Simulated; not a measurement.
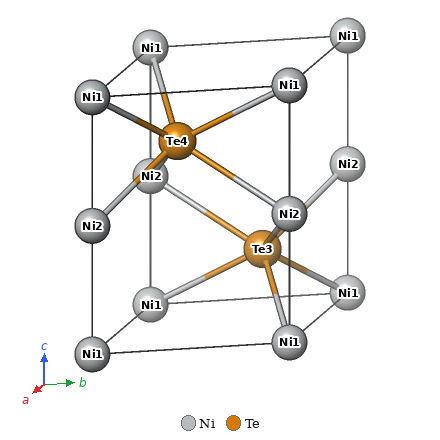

The system is NiTe (P6_3/mmc, No. 194; 4 atoms in the cell); the picture shows the reference structure. The energy is mapped over volume and the cell's shape. The first coordinate is: volume per atom; the second: c/a of the conventional cell. Nothing is relaxed (symmetry fixes all fractional coordinates). Grid: 9 × 9 points. Points are written as (first, second). Energies are in meV/atom, from the lowest grid point. The runs have no spin polarisation; a magnetic state may lie lower. The calculation used DFT PBE, scalar-relativistic, plane waves, PAW. Settings: cutoff 520 eV, k-mesh 12×12×8 in the order of the run's cell vectors, gaussian smearing 0.15 eV, no spin polarisation.

Its coordinates:

```yaml
crystal:
  lattice:
    - [4.02946, 0.00000, 0.00000]
    - [-2.01473, 3.48962, 0.00000]
    - [0.00000, 0.00000, 5.29079]
  atoms:
    - { symbol: Ni, position: [0.00000, 0.00000, 0.00000] }
    - { symbol: Ni, position: [0.00000, 0.00000, 0.50000] }
    - { symbol: Te, position: [0.33333, 0.66667, 0.25000] }
    - { symbol: Te, position: [0.66667, 0.33333, 0.75000] }
```

Range: volume per atom from 17.111 to 20.087 Å³; c/a of the conventional cell from 1.164 to 1.481.

> What will the energy surface look like?

The lowest grid point is at (18.599 Å³, 1.313). It is the only kind of minimum in the scanned range. The highest grid point, (17.111 Å³, 1.164), lies 100 meV/atom above the lowest. Round the minimum the two coordinates are weakly coupled (coupling −0.07 in units of the two stiffnesses).

| c/a of the conventional cell ↓, volume per atom → | 17.111 | 17.483 | 17.855 | 18.227 | 18.599 | 18.971 | 19.343 | 19.715 | 20.087 |
| --- | --- | --- | --- | --- | --- | --- | --- | --- | --- |
| 1.481 | 100 | 76 | 59 | 49 | 43 | 43 | 47 | 55 | 66 |
| 1.437 | 78 | 55 | 40 | 30 | 25 | 26 | 31 | 39 | 51 |
| 1.395 | 61 | 39 | 24 | 15 | 12 | 13 | 18 | 27 | 40 |
| 1.353 | 50 | 29 | 14 | 6 | 3 | 5 | 11 | 20 | 33 |
| 1.313 | 44 | 24 | 10 | 3 | 0 | 2 | 9 | 19 | 32 |
| 1.274 | 46 | 26 | 13 | 5 | 3 | 6 | 12 | 22 | 36 |
| 1.236 | 56 | 36 | 23 | 15 | 13 | 15 | 22 | 32 | 45 |
| 1.200 | 74 | 53 | 40 | 32 | 29 | 31 | 38 | 48 | 61 |
| 1.164 | 100 | 79 | 65 | 56 | 53 | 55 | 61 | 70 | 83 |

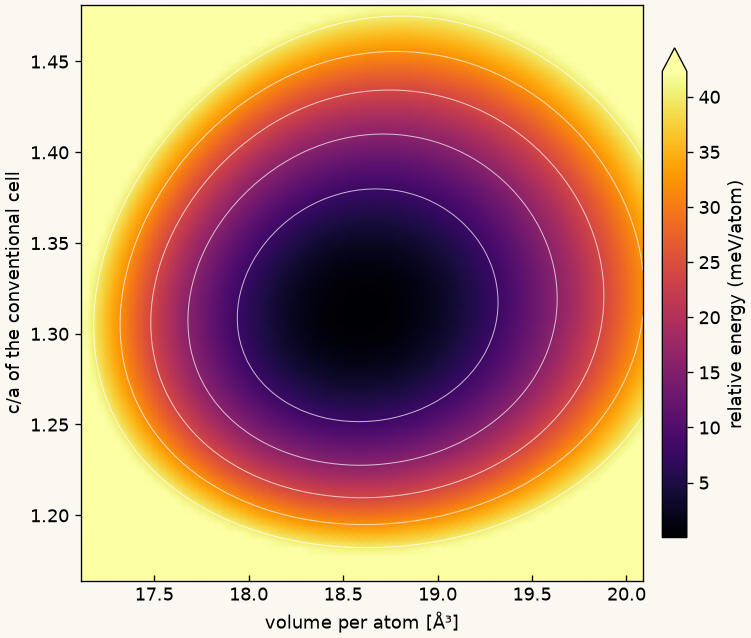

In the figure: a smooth colour map with a few white contour lines, one colour for all values above the top of the scale. Between grid points the surface is interpolated.

Each point was launched as `dft run input.yaml --threads 4 --pin off --max-ram 8192MiB --backend cpu --events-out ev --progress --plain --runs-dir out`. The whole map (81 points run) took 8.2 min on 4 threads of Arm Neoverse V1, on a shared host.
